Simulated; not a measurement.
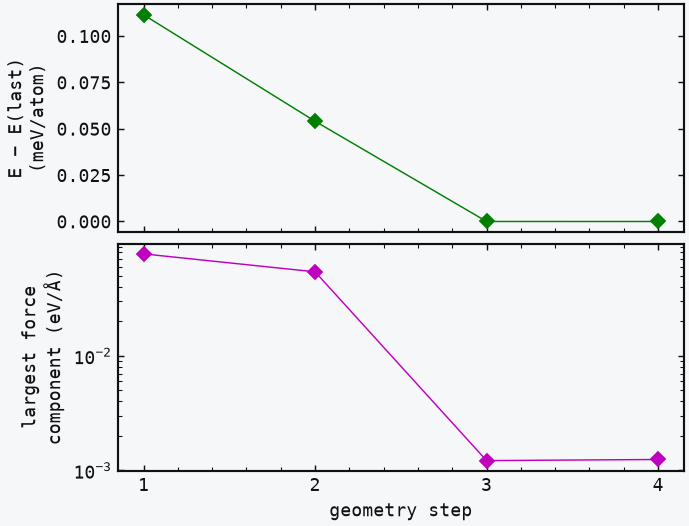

History of a geometry optimisation. The run: AlN (Cc, 4 atoms in the cell; shear of c along a, cell held, atoms relaxed: +6.0 %), by DFT r2SCAN, scalar-relativistic, plane waves, PAW; cutoff 500 eV, 9×9×6 k-mesh, Gaussian smearing of 0.02 eV. Only the atoms move.

The optimisation met its thresholds at geometry 4, counting the start as the first. The energy fell by about 0.11 meV/atom from the first step to the last. The largest force component goes from about 0.078 eV/Å at the start to 1.2 × 10⁻³ eV/Å at the end.

Time and hardware: the r2SCAN relaxation behind this (4 atoms in its input) took 68 s (wall time) on one thread of Arm Neoverse V1, with a peak memory of 0.5 GiB. The host was shared, and the program was a development build.
